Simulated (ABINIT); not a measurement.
# CdSe (Cadmoselite) (P6_3mc) in ABINIT: a run that goes wrong, beside a sound one

A flawed run on CdSe (Cadmoselite) and a sound one for comparison.

Everything below comes from runs of ABINIT 10.8.3 (patched build). Logs are shortened: lines on timing, memory, paths and dates and some standing lists are left out, and cuts for length are marked. The log counts tension as positive stress, the text compression.

**Experimental background.**

A printed reference work, data compilation reports, for a bulk crystal of CdSe at 2 K: band gap 1.841 eV.

The results are compared with them further down.

## (1) The structure

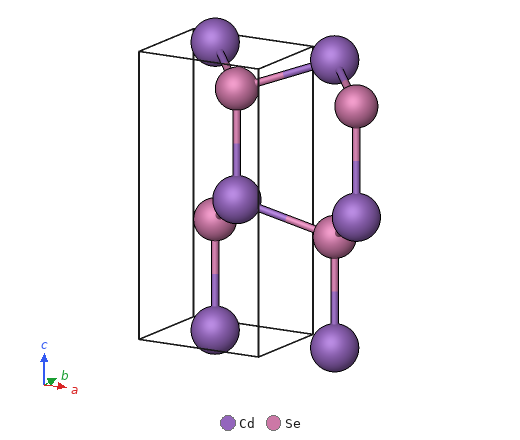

The structure, seen slightly off an axis (cadmium purple, selenium pink).

## (2) A run with an altered input

File run.abi:

```
pp_dirpath "./"
pseudos "Cd.upf, Se.upf"

acell 3*1.0
rprim
     8.1258223359     0.0000000000     0.0000000000
    -4.0629111679     7.0371685696     0.0000000000
     0.0000000000     0.0000000000    13.2658773949
ntypat 3
znucl 48 34
natom 4
typat 1 1 2 2
xred
     0.6666666667     0.3333333333     0.5000000000
     0.3333333333     0.6666666667     0.0000000000
     0.6666666667     0.3333333333     0.8850000000
     0.3333333333     0.6666666667     0.3850000000

ecut 53.0

kptopt 1
ngkpt 6 6 3
nshiftk 1
shiftk 0.0 0.0 0.0

ixc 11

nband 44
occopt 3
tsmear 0.00183747

nstep 100
tolvrs 1.0e-10

iomode 3
prtwf 0
prtden 0
prteig 0
prtebands 0
enunit 2
```

Potentials or basis: PseudoDojo NC SR PBE v0.4.1 standard.

Run with:

```bash
> abinit run.abi > log 2>&1
```

run.abo:

```text
.Version 10.8.3 of ABINIT
--- !ERROR
message: |
    Not enough pseudopotentials in input `pseudos` string, expecting npsp: 3
    Perhaps the separator (=a comma) is missing between pseudopotentials in input `pseudos` string.
...
```

Run time: 0.05 s. Hardware: 1 thread of Arm Neoverse V2, shared host; peak memory 0.08 GiB.

The program refused the input. The input was made wrong on purpose: wrong number of atom types (ntypat = 3).

## (3) Single point, PBE

File run.abi:

```
pp_dirpath "./"
pseudos "Cd.upf, Se.upf"

acell 4.3 4.3 7.02 Angstrom
rprim
     1.0000000000     0.0000000000     0.0000000000
    -0.5000000000     0.8660254038     0.0000000000
     0.0000000000     0.0000000000     1.0000000000
ntypat 2
znucl 48 34
natom 4
typat 1 1 2 2
xcart
     4.0629111684     2.3457228563     6.6329386974
    -0.0000000004     4.6914457133     0.0000000000
     4.0629111684     2.3457228563    11.7403014945
    -0.0000000004     4.6914457133     5.1073627970

ecut 53.0

kptopt 1
ngkpt 6 6 3
nshiftk 1
shiftk 0.0 0.0 0.0

ixc 11

nband 44
occopt 3
tsmear 0.05 eV

nstep 100
tolvrs 1.0e-10

iomode 3
prtwf 0
prteig 0
prtebands 0
enunit 2
prtvol 2
prtden 1
prtvha 1
prtvclmb 1
prtpot 1
prtelf 1
```

Potentials or basis: PseudoDojo NC SR PBE v0.4.1 standard.

Run with:

```bash
> abinit run.abi > log 2>&1
```

It took 7.3 min on 1 thread of Arm Neoverse V2, shared host; peak memory 0.26 GiB.

The run converged. Its results:

```
Free energy                                           : -16142.5965 eV
Pressure                                              : 3.1 GPa
Largest force                                         : 0.285 eV/Å
Band gap on the k mesh                                : 0.70 eV, direct
Valence electrons inside the program's atomic spheres : Cd 17.17; Se 13.25
```

Forces in eV/Å, atoms in the order of the input:
```
Cd   0.000  0.000  0.285
Cd   0.000  0.000  0.285
Se   0.000  0.000 -0.285
Se   0.000  0.000 -0.285
```

Stress tensor (GPa, compression positive):
```
3.74 0.00 0.00
0.00 3.74 0.00
0.00 0.00 1.69
```

Levels at points of the mesh, in eV from the valence-band top:
```csv
k point,band 33,band 34,band 35,band 36,band 37,band 38,band 39,band 40
"(0.00, 0.00, 0.00)",-0.72,-0.01,0.00,0.00,0.70,2.12,5.89,5.89
"(0.50, 0.00, 0.00)",-2.56,-1.85,-1.23,-0.83,3.23,3.31,4.81,6.15
```

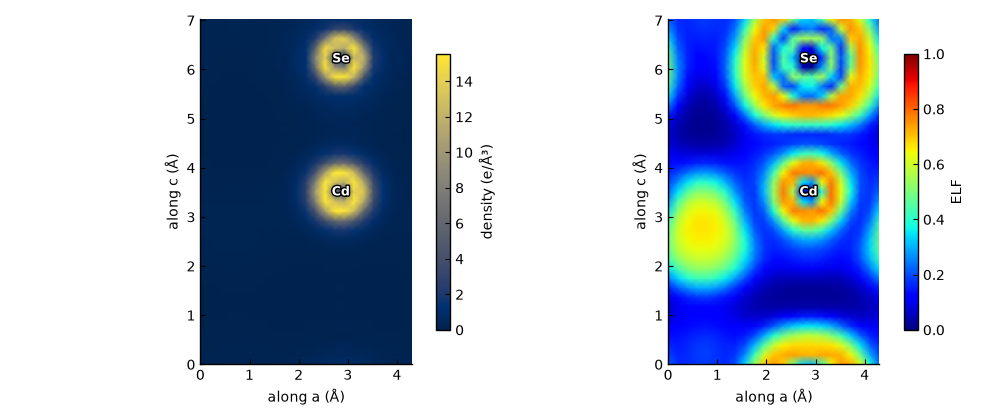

Density (left) and ELF (right) in the ac plane at y = 0.333 (fractional), which holds Cd and Se. Only atoms in the plane are labelled. Both are smooth PAW fields of the valence electrons: close to the nuclei they are not physical.

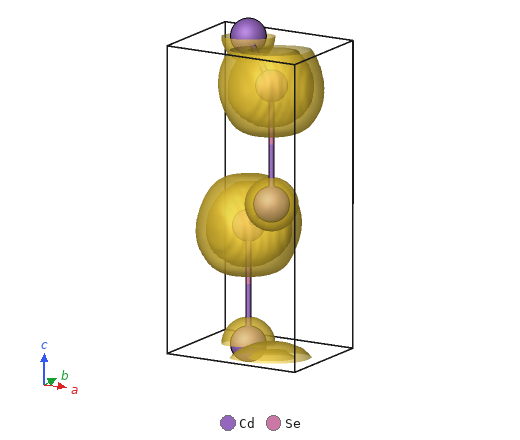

Surface of ELF = 0.70, just under the lower of the main maxima, in one cell; it is cut at the cell's faces.

Maxima of ELF: 0.79 on the Se–Cd line, 1.0 Å from Se; 0.76 in the shell around Se, 1.1 Å from Se.

## (4) Comparison with measurements

Step 3. Against the measured gap of CdSe, 1.841 eV (2 K; a printed reference work, data compilation), the calculated 0.70 eV is off by -1.14 eV. So large a miss can be the level of theory's own, or it may mean another phase, state or a wrong row. Spin-orbit coupling on Cd, Se is left out. The value is that of PBE, without temperature or zero-point motion. Semilocal functionals fall short of measured gaps as a rule.
